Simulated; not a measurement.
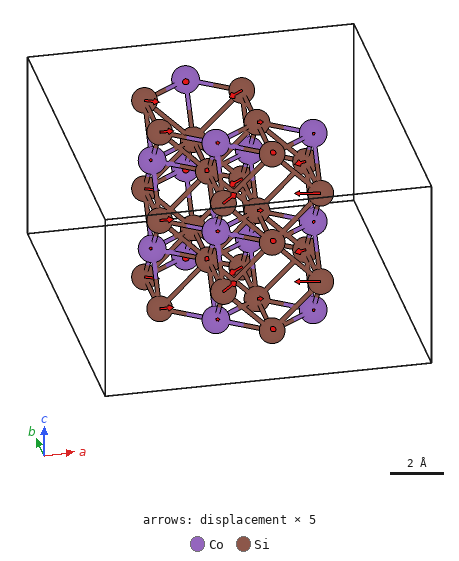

A relaxation of a wire of composition CoSi$_{2}$. The starting structure is drawn; red arrows show the displacements (the part carried along by the change of the cell is left out), magnified 5 times.

A ball-and-stick model of the 2 repeat of the cell, with the vacuum cut short (origin shifted), seen from a free direction.

Case: wire along [1 1 0], 15 atoms a period.

Level of theory: DFT PBE, scalar-relativistic, plane waves, PAW. (plane-wave cutoff 420 eV; k-point mesh 1 × 1 × 14; occupations gaussian; smearing width 0.05 eV; no spin polarisation; cell relaxed at fixed a, b, alpha, beta, gamma; force threshold 0.02 eV/Å; at most 45 steps)

Atoms of which element are displaced furthest, and by how much?

Silicon: up to 0.21 Å, against 0.09 Å for cobalt.

Describe the change and its energy.

After 6 accepted moves (7 points after the start) the energy has fallen by 0.486 eV per cell of the calculation. The largest force component goes from 1 to 0.013 eV/Å. At 1 point the geometry stayed and the basis and grid were re-selected for the new cell (energy shift of 0.7 meV per cell of the calculation at most each time). A Si atom moves most relative to the centre of the atoms: 0.21 Å. By element the largest moves are Si 0.21 Å, Co 0.09 Å. Along the periodic axis the drawn cell goes c 7.580 → 7.511 Å (−0.9 %). Some distances before and after: Si–Si 2.680 → 2.507 Å, Si–Si 2.680 → 2.561 Å, Co–Si 2.321 → 2.202 Å, Si–Si 2.680 → 2.583 Å. Among the angles between lasting bonds that change: Si–Co–Si 180.0° → 171.9°, Si–Si–Co 125.3° → 132.4°, Si–Co–Si 180.0° → 172.9°. The run took 3.4 min on 4 threads of Arm Neoverse V2, with other jobs on the host, peak memory 1.8 GiB.

Limits of the set-up: an element that often carries a moment was run without spin polarisation.
